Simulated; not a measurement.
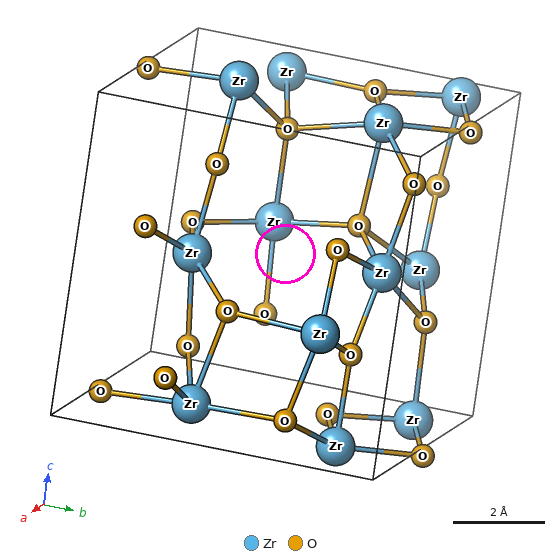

Ball-and-stick representation of a periodic structure, projected slightly off an axis. The edges of the supercell are marked. The host is ZrO2, in a cell of 24 sites, and the cell carries a charge of +2. A ring marks the defect's site.

> What defect is present?

An oxygen vacancy. Around the empty site lie three O and three Zr at about 2.2 to 2.5 Å.

The calculation used DFT PBE, scalar-relativistic, plane waves, PAW, with a 420 eV plane-wave basis, k-points on a 2×2×2 grid, Gaussian smearing of 0.02 eV, collinear spins.

> Is the defect magnetic?

No net moment in this solution.

The atoms were relaxed in the host's cell with DFT PBE, scalar-relativistic, plane waves, PAW.

Time and hardware: the PBE relaxation behind this (23 atoms in its input) took 48 s (wall time) on 8 threads of Arm Neoverse V1, with a peak memory of 1.5 GiB. The machine was shared with other jobs. The program was a development build.
